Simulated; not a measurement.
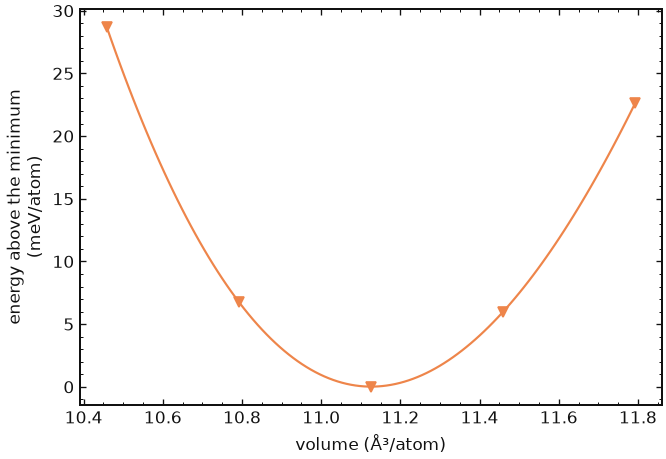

Plotted: energy above the minimum against volume.

How it was computed, with an electronic-structure code: third-order Birch-Murnaghan fit to density functional energies at scaled volumes of the given relaxed cell, shape and atoms relaxed at each volume (as far as symmetry leaves them free); energies count from the fitted minimum; plane waves with PAW datasets, Γ-centred k mesh. Level: r2SCAN, no spin polarisation.

> For which of these solids was it computed?
A. TiO, P6_3/mmc (No. 194)
B. SiNi, P2_13 (No. 198)
C. BiPd, P6_3/mmc (No. 194)
D. ScAl₃, Pm-3m (No. 221)

B, SiNi: energy above the minimum from 0.0 meV/atom to 28.7 meV/atom, V0 11.13 Å³/atom, B0 203 GPa. The others give: ScAl₃, energy above the minimum from 0.0 meV/atom to 88.6 meV/atom, V0 17.05 Å³/atom, B0 93.9 GPa; BiPd, energy above the minimum from 0.0 meV/atom to 130.7 meV/atom, V0 22.64 Å³/atom, B0 99.1 GPa; TiO, energy above the minimum from 0.0 meV/atom to 134.5 meV/atom, V0 9.584 Å³/atom, B0 249 GPa.

For SiNi, limits of the calculation: no spin polarisation, a magnetic state may lie lower.

For TiO, limits of the calculation: the gap is small or closes, and spin-orbit coupling could change it; no spin polarisation, a magnetic state may lie lower.

Run times: 29 of the runs behind this (inputs of 4 to 8 atoms) took 6.2 s to 5.3 min of wall time each (median 1.7 min), on 1 to 2 threads of various Arm Neoverse and Intel Xeon processors. The hosts were shared, so the times are rough. The program was a development build.
